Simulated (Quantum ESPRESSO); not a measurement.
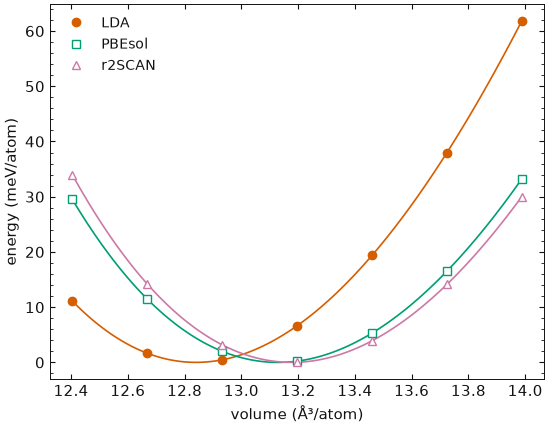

Plotted: energy against volume, with one curve for each functional, for AlRh (space group Pm-3m).

Computed with Quantum ESPRESSO 7.5: plane-wave DFT, no spin polarisation; energies at scaled volumes of the given cell, shape and fractions fixed, counted from the fit's minimum, third-order Birch-Murnaghan fit. All runs: no spin polarisation.

- occupations: Fermi–Dirac
- smearing width: 0.05 eV

Settings that differ: LDA: density cutoff 4900 eV, wave cutoff 612 eV, k mesh 9×9×9, potentials GBRV-1.5-LDA; PBEsol: density cutoff 4900 eV, wave cutoff 612 eV, k mesh 9×9×9, potentials GBRV-1.5-PBEsol; r2SCAN: density cutoff 4080 eV, wave cutoff 1020 eV, k mesh 7×7×7, potentials SG15-PBE-1.2.

**Order the curves by fitted equilibrium volume, smallest first.**

LDA 12.840, PBEsol 13.129, r2SCAN 13.178 Å³/atom.

Keep in mind: coarse mesh (r2SCAN); potentials made for another functional (r2SCAN).

The computed values:

LDA:
```csv
volume (Å³/atom),energy (meV/atom)
12.40,11.10
12.67,1.65
12.93,0.47
13.20,6.63
13.46,19.37
13.72,37.96
13.99,61.84
```

PBEsol:
```csv
volume (Å³/atom),energy (meV/atom)
12.40,29.56
12.67,11.50
12.93,2.02
13.20,0.22
13.46,5.29
13.72,16.49
13.99,33.19
```

r2SCAN:
```csv
volume (Å³/atom),energy (meV/atom)
12.40,33.99
12.67,14.22
12.93,3.19
13.20,0.01
13.46,3.89
13.72,14.12
13.99,30.01
```

Wall time of the runs with 2 atoms in the input: LDA single point (7 runs), 5.3 to 5.6 s each; PBEsol single point (7 runs), 5.5 to 5.7 s each; LDA equation of state, 38 s; PBEsol equation of state, 39 s; r2SCAN single point (7 runs), 88 to 94 s each; r2SCAN equation of state, 11 min. They ran on 2 MPI ranks of Arm Neoverse V1. The times give a sense of scale, and aren't a controlled comparison. The hosts were shared with other jobs, which can slow a run.
